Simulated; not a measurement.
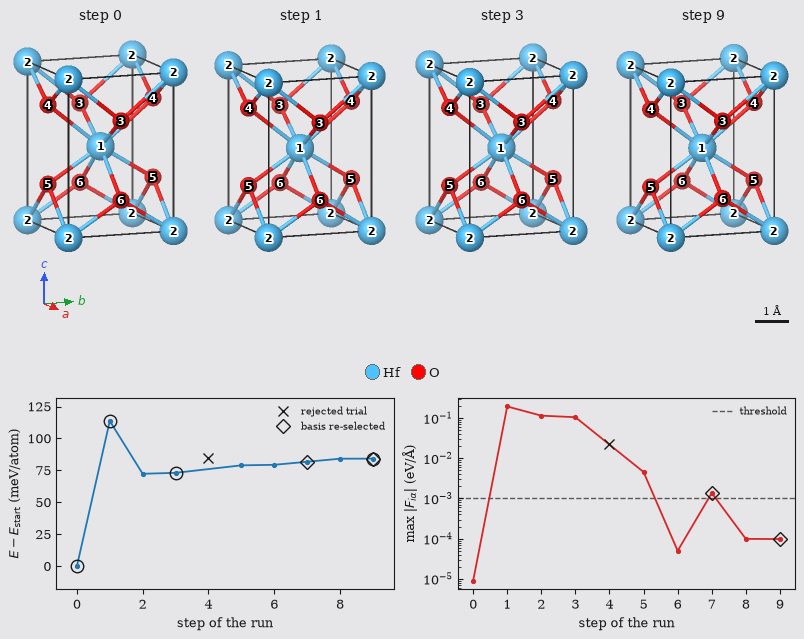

Frames of a relaxation of a crystal of HfO2 (set up in P4_2/nmc), marked on the history of the run. Style: ball-and-stick. Shown: the cell of the calculation, slightly off an axis.

Case: relaxed at 35 GPa.

Computed with DFT PBEsol, scalar-relativistic, plane waves, PAW. Settings: plane-wave cutoff 420 eV; k-point mesh 6 × 6 × 6; occupations fixed; target pressure 35 GPa; no spin polarisation; cell and atoms relaxed; force threshold 0.001 eV/Å; at most 60 steps.

Q: What happens along the run?

A: The energy rises by 84.2 meV per atom in 6 accepted moves (9 points after the start). With the target pressure of 35 GPa, the enthalpy E + pV changes by −28.8 meV per atom. The pressure goes from 17.99 to 35.00 GPa. The line search rejected the trial step at point 4 of the run, counted from 0. At 2 points the geometry stayed and the basis and grid were re-selected for the new cell (energy shift of 2.4 meV per atom at most each time). The largest moves relative to the cell, 0.064 Å, are those of O3, O4, O5 and O6. O6 goes along +c. Hf stays in place. The drawn cell changes as follows: a = b 3.496 → 3.443 Å (−1.5 %), c 4.992 → 4.885 Å (−2.1 %); the volume changes by −5.1 %. Near-neighbour distances that change, for instance: Hf1–O4 2.249 → 2.169 Å, Hf1–Hf2 3.513 → 3.448 Å, Hf1–Hf1 3.496 → 3.443 Å. Bond angles that change, for instance: Hf2–O3–Hf2 102.0° → 105.0°, Hf1–O3–Hf1 116.5° → 113.8°. The space group stays P4_2/nmc (No. 137). From step 0 to 1: O atoms move most (0.02 Å), volume −6.3 %, energy +114 meV per atom. From step 1 to 3: volume +1.8 %, energy −40.6 meV per atom. From step 3 to 9: O atoms move most (0.04 Å), volume −0.5 %, energy +11.1 meV per atom.

Timing: the PBEsol cell relaxation behind this (6 atoms in its input) took 43 s of wall time on one thread of Intel Xeon 6975P-C (Granite Rapids), with a peak memory of 0.46 GiB. Launch command: `dft run input.yaml --threads 1 --pin off --max-ram 3072MiB --backend cpu --events-out ev --progress --plain --runs-dir out`. The host was shared with other jobs. The program was a development build.
